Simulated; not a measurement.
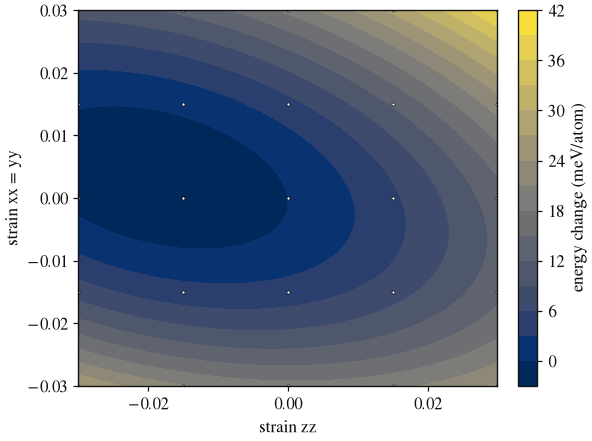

The figure shows the map of the energy change over strain zz and strain xx = yy.

Method: biaxial strain in the xy plane and strain along z of a crystal, fractional coordinates fixed, by plane-wave density functional theory with PAW datasets, free energies less that of the undisturbed cell, pressure positive in compression. Level: PBE, no spin polarisation.

**For which of these solids was it computed?**
A. ZrB, Fm-3m (No. 225), 12.6 Å³/atom
B. Sc, P6_3/mmc (No. 194), 25.0 Å³/atom
C. In, I4/mmm (No. 139), 26.2 Å³/atom

B, Sc: energy change from −2.20 meV/atom to 39.51 meV/atom. The others give: ZrB, energy change from −169 meV/atom to 335 meV/atom; In, energy change from −8.26 meV/atom to 62.73 meV/atom.

For In, limits of the calculation: reference crystal is not relaxed.

For Sc, limits of the calculation: reference crystal is not relaxed.

For ZrB, limits of the calculation: reference crystal is not relaxed.

Time and hardware: 71 of the runs behind this (PBE single point) needed 3.1 to 16 s of wall time each (median 7.9 s), on one thread of Arm Neoverse V1 or Arm Neoverse V2. The hosts were shared, and the program was a development build.
